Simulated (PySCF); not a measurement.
Run report: Nb, density-of-states run

System: Nb (Im-3m, 1 atom in the cell).
Method: Kohn-Sham DFT of a periodic cell in Gaussian orbitals, PBE, DZVP-MOLOPT-SR/GTH-PBE, no spin polarisation (PySCF 2.14.0).

The structure derives from an entry of the Crystallography Open Database. It belongs to a series of runs on one base structure; here: potentials = DZVP-MOLOPT-SR/GTH-PBE.

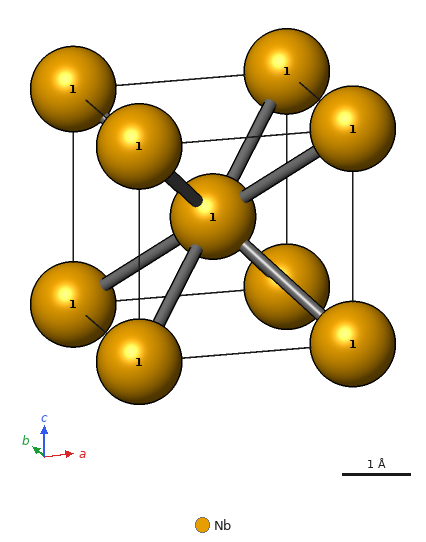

Fig. 1: The input geometry (ball-and-stick view of the cell 2 times as large as that of the calculation, set on its symmetry axes, seen slightly off an axis; atoms are numbered from 1 in the order of the input). An atom can appear more than once, as a periodic image.

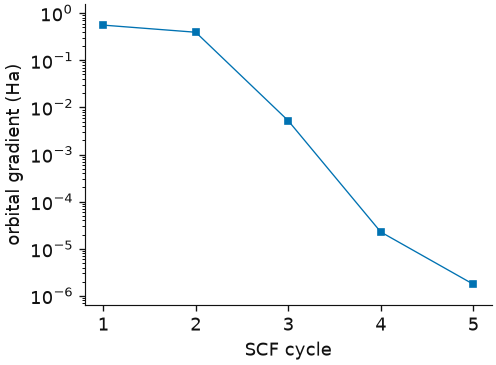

Fig. 2: Convergence of the self-consistent field: orbital gradient against the SCF cycle. The residual falls at every step.

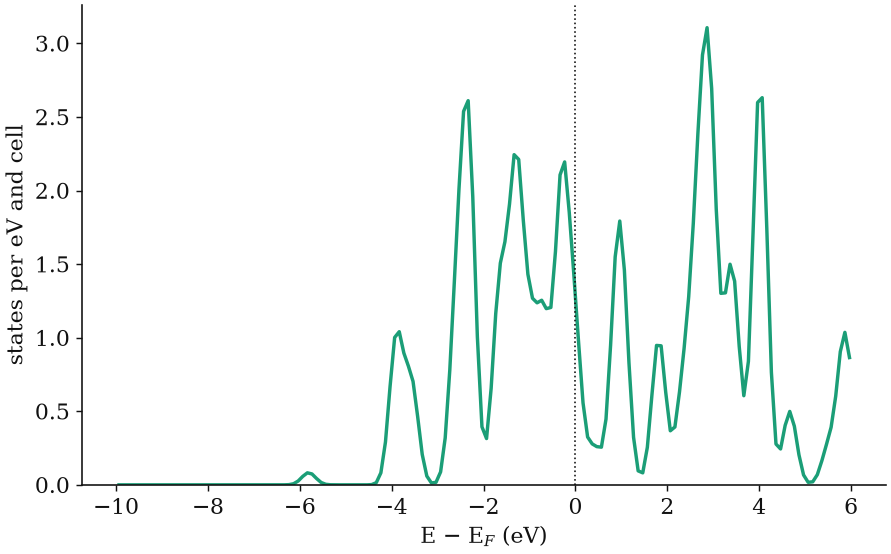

Fig. 3: Density of states from the levels on the mesh of the run, whose fine structure reflects that mesh, with energies from the Fermi level of the run. At the top of the window the curve may fall because the computed bands end.

These pictures come from the run below.

Input file
```python
import json
import numpy as np
from pyscf.pbc import gto, scf, dft, df

cell = gto.Cell()
cell.basis = 'DZVP-MOLOPT-SR-GTH-q13'
cell.pseudo = 'GTH-PBE-q13'
cell.fromfile('Nb.xyz')
cell.ke_cutoff = 103  # hartree
cell.exp_to_discard = 0.02
cell.precision = 1e-08
cell.space_group_symmetry = True
cell.symmorphic = False
cell.max_memory = 5880  # MB
cell.verbose = 4
cell.build()

res = {}
kpts = cell.make_kpts([4, 4, 4], space_group_symmetry=True, time_reversal_symmetry=True)
cell.space_group_symmetry = False  # the mesh holds the operations; no search on the supercells of the integral code
mf = dft.KRKS(cell, kpts, xc='pbe')
mf = mf.multigrid_numint()
mf = mf.smearing(sigma=0.00183747, method='fermi')  # hartree
mf.conv_tol = 1e-07
mf.max_cycle = 60

mf.kernel()
res.update(converged=bool(mf.converged), e_tot=mf.e_tot, nelec=cell.nelectron, nao=cell.nao, mesh=list(map(int, cell.mesh)), a=cell.lattice_vectors().tolist(), coords=cell.atom_coords().tolist(),
           mo_energy=[np.real(x).tolist() for x in mf.mo_energy], mo_occ=[np.real(x).tolist() for x in mf.mo_occ])
res.update(e_free=mf.e_free, e_zero=mf.e_zero)
res.update(kpts=kpts.kpts_scaled_ibz.tolist(), weights=kpts.weights_ibz.tolist())
res['parts'] = {k: float(np.real(v)) for k, v in mf.scf_summary.items() if np.isscalar(v)}
json.dump(res, open('results.json', 'w'))
if not mf.converged:
    raise SystemExit('SCF not converged')

print('levels (eV)')
for i, kp in enumerate(res['kpts'][:40]):
    print('k %7.4f %7.4f %7.4f  ' % tuple(kp), ' '.join('%.3f' % (x * 27.211386) for x in res['mo_energy'][i][:12]))

mf = mf.to_khf()  # unfold to the whole mesh
kpts = mf.kpts
# Mulliken populations
dm, s = np.asarray(mf.make_rdm1()), np.asarray(mf.get_ovlp())
sites = cell.aoslice_by_atom()[:, 2:]
tot = np.einsum('kij,kji->i', dm, s).real / len(kpts)
res['mulliken'] = [cell.atom_charge(i) - tot[a0:a1].sum() for i, (a0, a1) in enumerate(sites)]
print('Mulliken charges', np.round(res['mulliken'], 5))

# density of states, Gaussians of 0.15 eV
e = np.asarray(mf.mo_energy).real.reshape(1, -1) * 27.211386
ef = mf.get_fermi()
ef = np.max(ef) * 27.211386
x = np.arange(-15, 10.01, 0.1) + round(ef, 1)
dos = np.exp(-((x[:, None, None] - e) / 0.15) ** 2 / 2).sum(-1).T / (0.15 * np.sqrt(2 * np.pi) * len(kpts)) * 2
res.update(dos_e=x.tolist(), dos=dos.tolist())
for a, b in zip(x[::5], dos.T[::5]):
    print('%8.2f' % a, ' '.join('%9.4f' % y for y in b))
res['done'] = True
json.dump(res, open('results.json', 'w'))
```

File Nb.xyz
```
1
Lattice="-1.6639500000 1.6639500000 1.6639500000 1.6639500000 -1.6639500000 1.6639500000 1.6639500000 1.6639500000 -1.6639500000" Properties=species:S:1:pos:R:3 pbc="T T T"
Nb     0.0000000000      0.0000000000      0.0000000000
```

Launch command:
```bash
OMP_NUM_THREADS=4 python -u run.py > log
```

Output
```
UserWarning: Electron number 13 and spin 0 are not consistent in cell

  warnings.warn('Electron number %d and spin %d are not consistent '
Discarded 0 diffused primitive functions, 0 contracted functions
time reversal: False
k-points in IBZ                         weights
  0:  0.000000,  0.000000,  0.000000    1/64
  1:  0.500000,  0.500000,  0.000000    6/64
  2:  0.500000,  0.500000,  0.500000    1/64
  3:  0.750000,  0.250000,  0.000000    12/64
  4:  0.750000,  0.500000,  0.500000    12/64
  5:  0.750000,  0.750000,  0.250000    6/64
  6:  0.750000,  0.750000,  0.500000    24/64
  7:  0.750000,  0.750000,  0.750000    2/64

******** <class 'pyscf.pbc.scf.smearing.SmearingKsymAdaptedKRKS'> ********
method = SmearingKsymAdaptedKRKS
initial guess = minao
damping factor = 0
level_shift factor = 0
DIIS = <class 'pyscf.scf.diis.CDIIS'>
diis_start_cycle = 1
diis_space = 8
diis_damp = 0
SCF conv_tol = 1e-07
SCF conv_tol_grad = None
SCF max_cycles = 60
direct_scf = True
direct_scf_tol = 1e-13

******** PBC SCF flags ********
N kpts (BZ) = 64
N kpts (IBZ) = 8
Exchange divergence treatment (exxdiv) = ewald
    madelung (= occupied orbital energy shift) = 0.14467076885556338
    Total energy shift due to Ewald probe charge = -1/2 * Nelec*madelung = -0.940359997561
DF object = <pyscf.pbc.df.fft.FFTDF object>
XC functionals = pbe
small_rho_cutoff = 0
Uniform grid, mesh = [27 27 27]
Set gradient conv threshold to 0.000316228
nelec by numeric integration = 13.000042394617228
init E= -57.465280476685
    sigma = 0.00183747  Optimized mu = 0.669785624024  entropy = 0.25750501929
nelec by numeric integration = 12.999999999999932
    Total E(T) = -57.0898788829641  Free energy = -57.0903520407118  E0 = -57.090115461838
cycle= 1 E= -57.0898788829641  delta_E= 0.375  |g|= 0.557  |ddm|= 8.35
    sigma = 0.00183747  Optimized mu = 0.626583093881  entropy = 0.305749963452
nelec by numeric integration = 12.999999999999938
    Total E(T) = -57.098203995516  Free energy = -57.0987658019013  E0 = -57.0984848987087
cycle= 2 E= -57.098203995516  delta_E= -0.00833  |g|= 0.393  |ddm|= 4.07
    sigma = 0.00183747  Optimized mu = 0.644813295504  entropy = 0.267794801957
nelec by numeric integration = 12.999999999999934
    Total E(T) = -57.1080591420528  Free energy = -57.1085512069675  E0 = -57.1083051745101
cycle= 3 E= -57.1080591420528  delta_E= -0.00986  |g|= 0.00521  |ddm|= 1.65
    sigma = 0.00183747  Optimized mu = 0.644410611113  entropy = 0.267958709242
nelec by numeric integration = 12.999999999999934
    Total E(T) = -57.1080604165903  Free energy = -57.1085527826798  E0 = -57.1083065996351
cycle= 4 E= -57.1080604165903  delta_E= -1.27e-06  |g|= 2.27e-05  |ddm|= 0.0217
    sigma = 0.00183747  Optimized mu = 0.644409792132  entropy = 0.267960754935
nelec by numeric integration = 12.999999999999934
    Total E(T) = -57.1080604128734  Free energy = -57.1085527827217  E0 = -57.1083065977976
cycle= 5 E= -57.1080604128734  delta_E= 3.72e-09  |g|= 1.77e-06  |ddm|= 9.7e-05
    sigma = 0.00183747  Optimized mu = 0.644409938833  entropy = 0.267960567683
nelec by numeric integration = 12.999999999999934
    Total E(T) = -57.1080604132174  Free energy = -57.1085527827217  E0 = -57.1083065979695
Extra cycle  E= -57.1080604132174  delta_E= -3.44e-10  |g|= 1.37e-06  |ddm|= 1.28e-05
converged SCF energy = -57.1080604132174
levels (eV)
k  0.0000  0.0000  0.0000   -38.535 -12.718 -12.718 -12.718 11.728 17.947 17.947 17.947 20.861 20.861 35.190 35.190
k  0.5000  0.5000  0.0000   -38.321 -13.967 -13.115 -12.728 13.966 15.994 19.855 20.835 21.478 23.758 29.341 31.872
k  0.5000  0.5000  0.5000   -38.169 -13.578 -13.578 -13.578 13.983 13.983 23.041 23.041 23.041 27.383 27.383 27.383
k  0.7500  0.2500  0.0000   -38.429 -13.364 -12.920 -12.723 13.635 16.854 17.517 20.207 20.327 20.986 35.042 35.139
k  0.7500  0.5000  0.5000   -38.246 -13.776 -13.351 -13.165 14.932 15.859 18.423 19.348 23.387 25.645 28.597 32.242
k  0.7500  0.7500  0.2500   -38.338 -13.388 -13.140 -13.140 15.112 16.607 18.561 18.561 20.047 22.199 36.876 36.910
k  0.7500  0.7500  0.5000   -38.321 -13.741 -13.246 -12.850 15.212 16.247 17.238 20.478 21.565 24.829 30.253 31.923
k  0.7500  0.7500  0.7500   -38.305 -13.351 -13.351 -13.351 16.504 16.504 16.504 21.580 21.580 27.750 29.712 29.712
Mulliken charges [-0.]
    2.50    0.0000
    3.00    0.0000
    3.50    0.0000
    4.00    0.0000
    4.50    0.0000
    5.00    0.0000
    5.50    0.0000
    6.00    0.0000
    6.50    0.0000
    7.00    0.0000
    7.50    0.0000
    8.00    0.0000
    8.50    0.0000
    9.00    0.0000
    9.50    0.0000
   10.00    0.0000
   10.50    0.0000
   11.00    0.0000
   11.50    0.0262
   12.00    0.0161
   12.50    0.0000
   13.00    0.0001
   13.50    0.6686
   14.00    0.7031
   14.50    0.0172
   15.00    2.0102
   15.50    0.3944
   16.00    1.6522
   16.50    1.4311
   17.00    1.2054
   17.50    1.4299
   18.00    0.2597
   18.50    1.7928
   19.00    0.0816
   19.50    0.6291
   20.00    1.2782
   20.50    2.6935
   21.00    1.3840
   21.50    2.5985
   22.00    0.2438
   22.50    0.0674
   23.00    0.2761
   23.50    0.8650
   24.00    0.1366
   24.50    0.1790
   25.00    1.0448
   25.50    0.6258
   26.00    0.0605
   26.50    0.0000
   27.00    0.0096
   27.50    0.2252
```

Key numbers

```tsv
quantity	value
outcome	converged
space group (tolerance 0.01 Å)	Im-3m (229)
electrons treated	13
free energy	−1554.0029 eV
total energy	−1553.9895 eV
Fermi energy	17.535 eV
gap on the k-point mesh	none (metallic)
hardware	4 threads of Intel Xeon @ 2.50GHz (Skylake/Cascade Lake), 32 GiB of memory available, shared host
wall time	38 s (CPU time 2.4 min)
peak memory	0.64 GiB
```

Notes

Points of doubt noted for this run: coarse mesh. The k-point mesh is coarse for a cell of this size, so the results may not be converged.
